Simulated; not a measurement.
The structure in question:

```cif
data_structure
_symmetry_space_group_name_H-M 'P 1'
_symmetry_Int_Tables_number 1
_cell_length_a 4.4128
_cell_length_b 4.4128
_cell_length_c 21.6527
_cell_angle_alpha 90.000
_cell_angle_beta 90.000
_cell_angle_gamma 120.000
_cell_volume 365.15
loop_
_atom_site_label
_atom_site_type_symbol
_atom_site_fract_x
_atom_site_fract_y
_atom_site_fract_z
_atom_site_occupancy
In1 In 0.00000 0.00000 0.00508 1
In2 In 0.33333 0.66667 0.16183 1
Sb1 Sb 0.33333 0.66667 0.29087 1
As1 As 0.00000 0.00000 0.12555 1
In3 In 0.66667 0.33333 0.33841 1
In4 In 0.00000 0.00000 0.49516 1
Sb2 Sb 0.00000 0.00000 0.62421 1
As2 As 0.66667 0.33333 0.45888 1
In5 In 0.33333 0.66667 0.67175 1
In6 In 0.66667 0.33333 0.82850 1
Sb3 Sb 0.66667 0.33333 0.95754 1
As3 As 0.33333 0.66667 0.79222 1
```

Question: Give a crystallographic description of this input.

Answer: Formula: In$_{2}$SbAs. The symmetry is that of R3m (No. 160), on a rhombohedral (trigonal R) lattice. Cell content: 6 In, 3 Sb, 3 As, that is 3 formula units. Each Sb has four In in a tetrahedral arrangement at 2.75 to 2.79 Å. Each As atom has four In in a tetrahedral arrangement at 2.61 to 2.67 Å around it. In takes two kinds of site: 3a with three Sb and one As in a tetrahedral arrangement (2.75 Å to Sb, 2.61 Å to As); 3a with three As and one Sb in a tetrahedral arrangement (2.67 Å to As, 2.79 Å to Sb). The bonds build a three-dimensional framework.

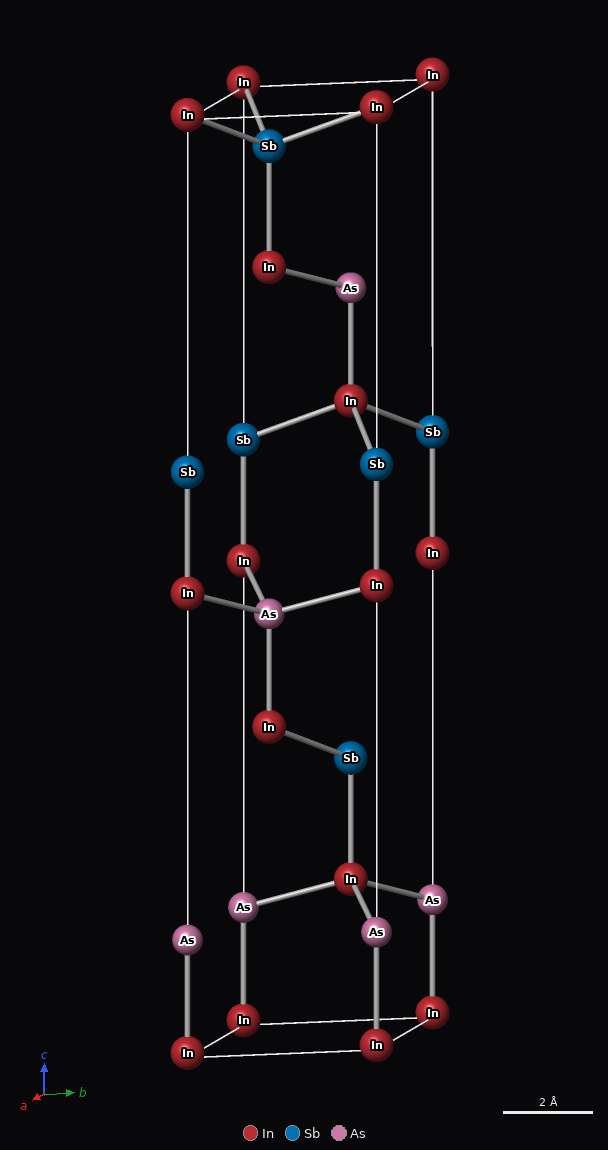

A ball-and-stick rendering, viewed slightly off an axis. The edges of the conventional unit cell are marked.

The model was built from a structure listed in the Materials Project. Earlier steps of the study, as a rule a relaxation of our own, may have changed the cell and positions, so they can lie some per cent off the listed ones. It was set up as input for a calculation with the program.

Run time: the run behind this (4 atoms in its input, 3 SCF iterations) was stopped at its time limit after 24 min of wall time on 2 threads of Intel Xeon at 2.5 GHz (Skylake/Cascade Lake), with a peak memory of 1.5 GiB. The command was `dft run input.yaml --threads 2 --pin off --max-ram 6144MiB --backend cpu --events-out ev --progress --plain --runs-dir out`. The host was shared, so the time is rough. The program was a development build.
